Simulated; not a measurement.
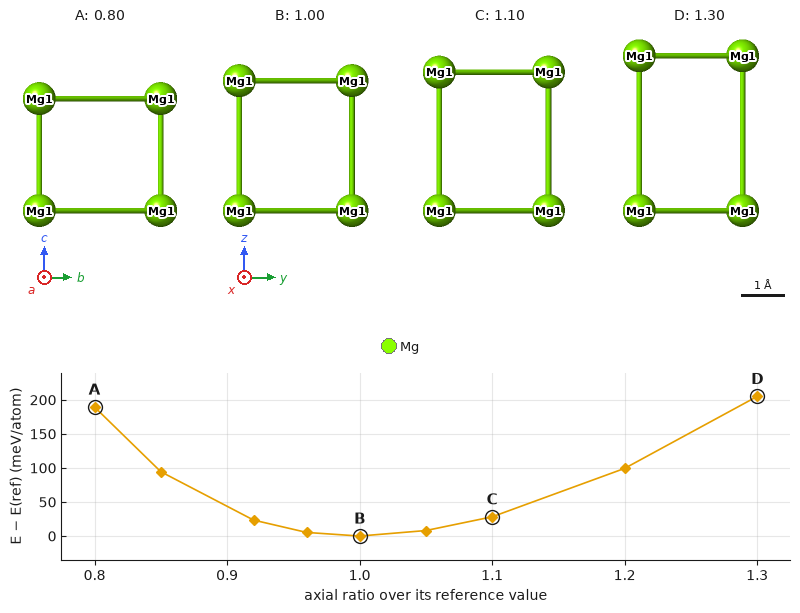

A scan of a crystal of Mg (P6/mmm): the ratio of the cell's length along z to its lengths across, counted as 1 for the reference, is changed at fixed volume (a c/a path), with the atoms kept at their fractional coordinates. x, y and z are the Cartesian axes of the input. The lettered frames are marked on the plot. The picture is a ball-and-stick view of the cell of the calculation, seen along the a axis.

Level of theory: DFT LDA, scalar-relativistic, plane waves, PAW. (plane-wave cutoff 420 eV; k-point mesh 21 × 21 × 18; occupations gaussian; smearing width 0.15 eV; no spin polarisation). Energies (free energies at the smearing named) are counted from the cell as listed in its source, which wasn't relaxed.

What does the scan show?

The lowest computed point lies at the relative ratio 1.00 (0.0 meV/atom). The end points stand at 189.3 meV/atom (0.80) and 205.0 meV/atom (1.30). The distortion keeps the space group P6/mmm. At the relative ratio 1.30 the cell of the drawing goes a 3.050 → 2.795 Å, b 3.050 → 2.795 Å, c 3.045 → 3.627 Å.

The computed points:

| axial ratio over its reference value | E − E(ref) (meV/atom) |
| --- | --- |
| 0.80 | 189.3 |
| 0.85 | 94.4 |
| 0.92 | 23.4 |
| 0.96 | 5.3 |
| 1.00 | 0.0 |
| 1.05 | 8.1 |
| 1.10 | 28.2 |
| 1.20 | 99.3 |
| 1.30 | 205.0 |

Run times: 9 of the runs behind this (LDA single point) took 2.5 to 3.4 s of wall time each (median 2.9 s), on one thread (processor not recorded). Launch command: `dft run input.yaml --threads 1 --pin off --max-ram 1228MiB --backend cpu --events-out ev --progress --plain --runs-dir out`. The program was a development build.
